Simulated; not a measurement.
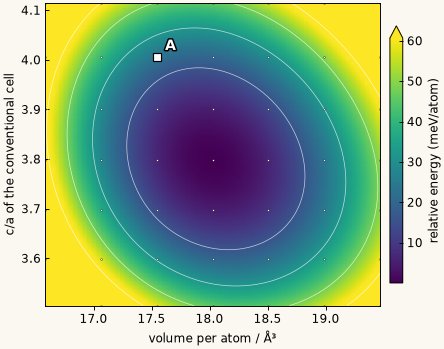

MoSe₂ (P6_3/mmc, No. 194; 6 atoms in the cell). The energy is mapped over volume and the cell's shape. The first coordinate is: volume per atom; the second: c/a of the conventional cell. Nothing is relaxed (fractional coordinates fixed). The grid has 7 × 7 points. Points are written as (first, second). Energies are in meV/atom, from the lowest grid point. The band gap closes in part of the range. Level of theory: DFT LDA+D3(BJ), scalar-relativistic, plane waves, PAW. Settings: cutoff 420 eV, k-mesh 15×15×4 in the order of the run's cell vectors, gaussian smearing 0.05 eV, no spin polarisation.

Drawn: a smooth colour map with a few white contour lines, dots at the grid points, one colour for all values above the top of the scale, the point A. Between grid points the surface is interpolated.

### Is A at rest? If not, where is it pushed?

A, at (17.55 Å³, 4.006), is not a stationary point. The computed force is 21 meV/atom for each Å³ towards larger values of volume per atom and 175 meV/atom for each unit towards smaller values of c/a of the conventional cell.

PAW datasets: the set soft_1.

Cost: the run behind this (6 atoms in its input) took 23 min of wall time on 2 threads of Arm Neoverse N1. Command: `dft run input.yaml --threads 2 --pin off --max-ram 4096MiB --backend cpu --events-out ev --progress --plain --runs-dir out`. The host was shared, so the time is rough. The program was a development build.
